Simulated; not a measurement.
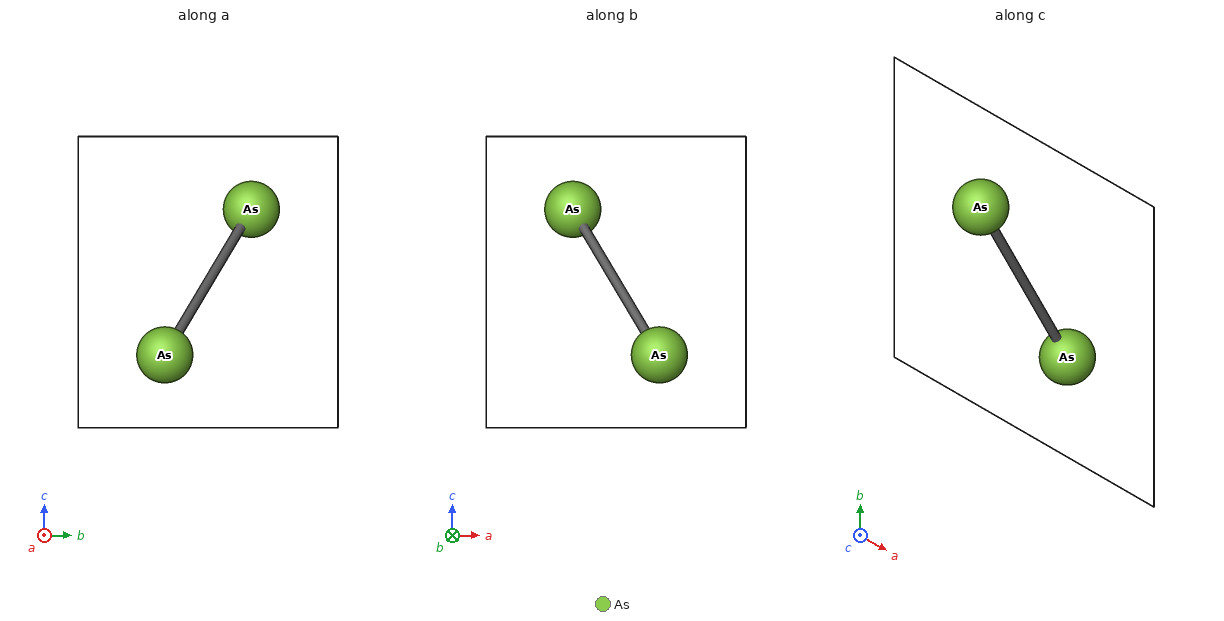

Ball-and-stick model, viewed along the a axis, along the b axis and along the c axis. The parallelepiped is the conventional unit cell.

Lattice: a = 3.668 Å, b = 3.668 Å, c = 3.560 Å, α = 90.00°, β = 90.00°, γ = 120.00°.

A stick is drawn for As–As up to 3.18 Å (cut-off distances).

What is the number of atoms per cell?

Answer. 2 (arsenic), counting shared atoms by their share.

Space group?

Answer. P6_3/mmc (No. 194), with As on 2d.

What extended units do the bonds make?

Answer. The bonds build a three-dimensional framework.

The cell started as a structure listed in the Materials Project, with elements exchanged, so it need not be a known form of the compound. It was relaxed with DFT PBE, scalar-relativistic, plane waves, PAW.

Time and hardware: the PBE cell relaxation behind this (2 atoms in its input) took 25 s on one thread of Arm Neoverse V1, with a peak memory of 0.37 GiB. The host was shared, and the program was a development build.
